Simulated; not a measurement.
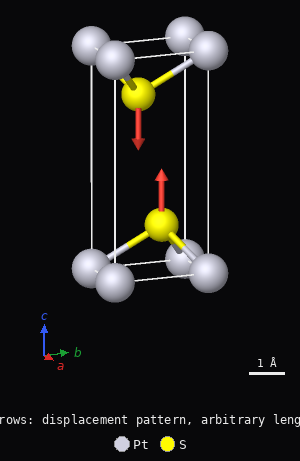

One vibrational mode of solid PtS₂ at the zone centre. Displacements are drawn as red arrows; their common scale and sign are arbitrary. Style: ball-and-stick. Shown: the cell of the calculation, slightly off an axis.

Computed with DFT PBE, scalar-relativistic, plane waves, PAW.

Input
```yaml
crystal:
  lattice:
    - [3.5765522245, 0.0, 0.0]
    - [-1.7882761123, 3.0973850844, 0.0]
    - [0.0, 0.0, 6.4838215858]
  atoms:
    - { symbol: Pt, position: [0.0, 0.0, 0.0] }
    - { symbol: S, position: [0.3333333333, 0.6666666667, 0.1893422728] }
    - { symbol: S, position: [0.6666666667, 0.3333333333, 0.8106577272] }
basis:
  ecutwfc: 420
kpoints:
  mp_grid: { grid: [12, 12, 4] }
hamiltonian:
  xc: pbe
scf:
  occupations: { method: fixed }
output:
  eigenvalues: true
phonons:
  method: dfpt
  dielectric: true
  rigid_motions: translations
  eigenvectors: true
```

Command:
```bash
dft run input.yaml --threads 1 --pin off --max-ram 3072MiB --backend cpu --events-out ev --progress --plain --runs-dir out
```

Frequencies are those without the non-analytic (LO–TO) term.

Question: Describe the mode and give its frequency.

Answer: This is the A₁g mode at 9.7 THz, the highest optical level, Raman-active by symmetry. The Pt atoms stay at rest; all motion is along c; atoms of one kind move against one another, with no net shift of their sublattice.

Limits of the set-up: layers or molecules are held without a dispersion correction, so any spacing between them is unreliable.

Run time: the PBE phonon run behind this took 5.4 min of wall time on one thread of Arm Neoverse V1, with a peak memory of 1.1 GiB. The host was shared, so the time is rough. The program was a development build.
